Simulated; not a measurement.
The material is EuSi$_{31}$ (defect cell), 32 atoms in the cell; a = 9.47 Å, b = 9.47 Å, c = 9.47 Å, α = 109.47°, β = 109.47°, γ = 109.47°.

Level of theory: DFT PBE+U, scalar-relativistic, plane waves, PAW, Ueff = 6 eV on Eu f, spin-polarised, 2×2×2 k mesh, 420 eV cutoff, Gaussian smearing of 0.02 eV.

How will the Eu f shell be filled?

Counting eigenvalues over 0.6 as filled, Eu has 7 filled f states (f⁷), 7 up and 0 down; the eigenvalues sum to 7.0.

The run may have settled in a state above the lowest, so this need not be the ground state. Spin-orbit coupling is left out, which matters for Eu. Open shells can settle in several states, and this one need not be the lowest.

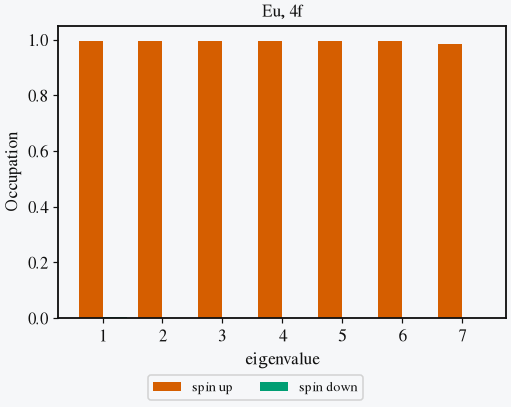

Eigenvalues of the local occupation matrix of the f shell (Löwdin-orthogonalised atomic projectors).

Run time: the PBE+U relaxation behind this (32 atoms in its input) took 14 s on 8 threads of Arm Neoverse V1, with a peak memory of 1.7 GiB. The host was shared with other jobs. The program was a development build.
